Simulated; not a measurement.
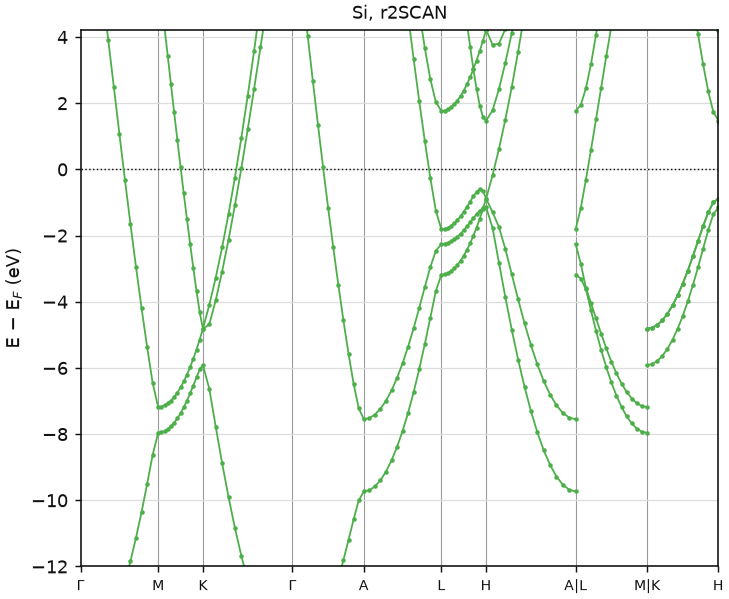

Band structure. Energies are counted from the Fermi level.

**Which Bravais lattice do the labels of the path belong to?**

A hexagonal (primitive) lattice: the path Γ–M–K–Γ–A–L–H–A|L–M|K–H runs through the special points of its Brillouin zone.

Calculation on Si, space group P6/mmm (No. 191), 1 atom in the cell; a = 2.621 Å, c = 2.466 Å (hexagonal axes).

r2SCAN, built-in PAW, no spin polarisation, no spin-orbit coupling, 12×12×11 k mesh, 500 eV cutoff, Fermi-Dirac smearing of 0.05 eV.

**Does this material conduct, going by its bands?**

A metal: 2 bands cross the Fermi level along this path.

**On which lines of the path do bands cross the Fermi level?**

Bands cross the Fermi level on Γ–M, M–K, K–Γ, Γ–A, A–L, H–A and L–M, and not on L–H and K–H.

The PAW data sets were made with another functional. This isn't the form of Si at room conditions, which is diamond.

Timing: a run of the r2SCAN band structure behind this took 2.1 s on 2 threads of Arm Neoverse V1, with a peak memory of 0.29 GiB. The host was shared, and the program was a development build.
